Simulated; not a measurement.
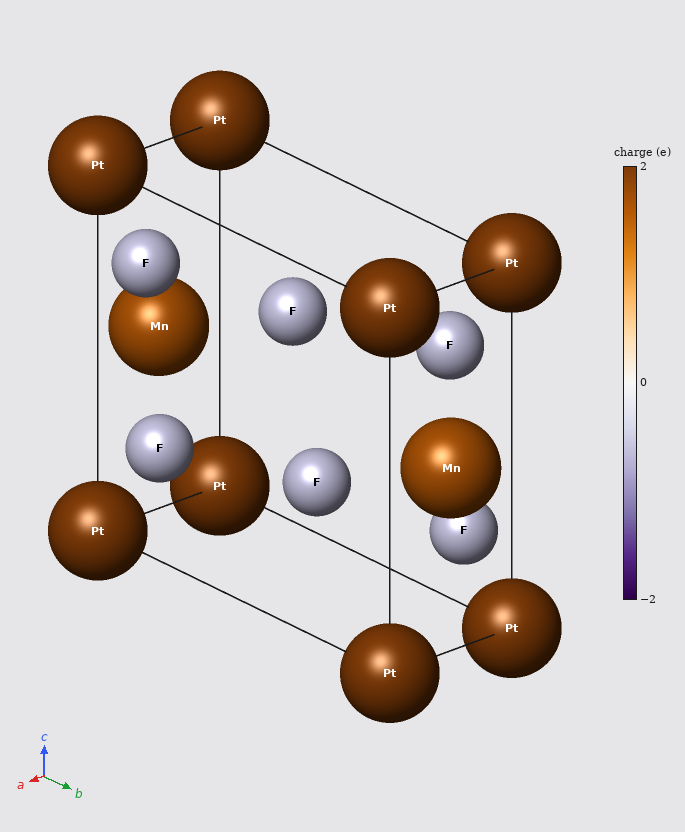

Shown here is a spheres-only view of the crystal, taken slightly off an axis. The parallelepiped is the simulation cell. The atoms of this MnPtF₆ cell are coloured by their Bader charge.

The numbers come from DFT, PAW plane waves, PBE+U, using a kinetic-energy cutoff of 420 eV, k-grid 5×5×5, Fermi-Dirac smearing of 0.1 eV, U_eff = 1.91 eV on Mn d, around-mean-field double counting, collinear spins. The state is ferromagnetic. The pressure of the cell is 11 GPa.

Who donates electrons here and who accepts them?

Answer. Most positive: Pt; most negative: F. Charges: about Mn +1.7 e; Pt +2.0 e; F -0.6 e.

Origin: a structure as deposited in the Crystallography Open Database, scaled to 101.8 % of the listed volume; unrelaxed. It went into a calculation with the program.

At this level of theory the cell isn't at rest (compressed, at 11 GPa and force components up to 1.3 eV/Å), so its distances can differ from those at equilibrium, the more so the softer the solid, and its magnetic state may change on relaxation.

Run time: the run behind this (8 atoms in its input) took 2.7 min on one thread (processor not recorded). The program was a development build.
